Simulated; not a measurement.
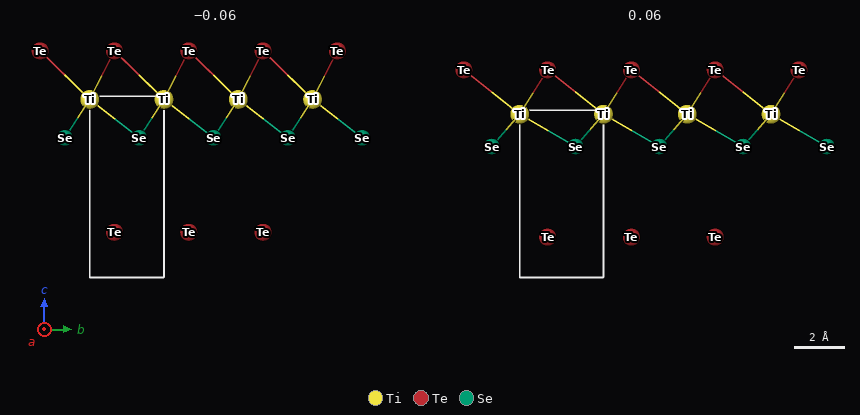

Solid TiTeSe (set up in P3m1), under biaxial strain in the a–b plane (c and atoms relaxed), with energies (extrapolated to zero smearing) counted from the relaxed crystal, which is the row at zero. The picture shows the first and the last member. A ball-and-stick model of the cell of the calculation, repeated 1 × 3 × 1 with one cell outlined, seen along the a axis.

Computed with an electronic-structure code: DFT PBE, scalar-relativistic, plane waves, PAW. Settings: plane-wave cutoff 420 eV; k-point mesh 15 × 15 × 6; occupations gaussian; smearing width 0.1 eV; no spin polarisation; force threshold 0.008 eV/Å.

| strain | energy (meV/atom) | a (Å) | c (Å) |
| --- | --- | --- | --- |
| −0.06 | 61.69 | 3.432 | 7.256 |
| −0.04 | ? | ? | ? |
| −0.02 | 6.28 | 3.578 | 7.043 |
| 0.0 | 0.00 | 3.651 | 6.941 |
| 0.02 | 5.79 | 3.724 | 6.859 |
| 0.04 | 21.98 | 3.797 | 6.774 |
| 0.06 | 47.68 | 3.870 | 6.689 |

> Fill in the missing row.

A parabola through three neighbouring rows (−0.06, −0.02, 0.0) gives, with Lagrange weights, (0.3333)(61.69) + (1.0000)(6.28) + (−0.3333)(0.00) = 26.84 meV/atom. The calculation gives 26.23 meV/atom (a = 3.505 Å, c = 7.135 Å). The estimate is 0.61 meV/atom too high. From the first member to the last: Te–Te 3.432 → 3.870 Å, Te–Ti 2.773 → 2.852 Å, Se–Ti 2.508 → 2.581 Å.

The whole series:

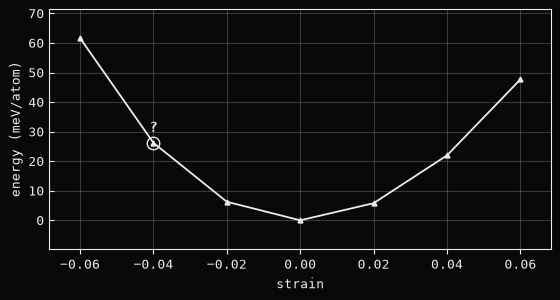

Wall-clock times with 3 atoms in the input, where recorded: PBE single point, 26 s; PBE cell relaxation (6 runs), 77 s to 1.9 min each. They ran on one thread (processor not recorded). The times give a sense of scale, and aren't a controlled comparison. The program was a development build.
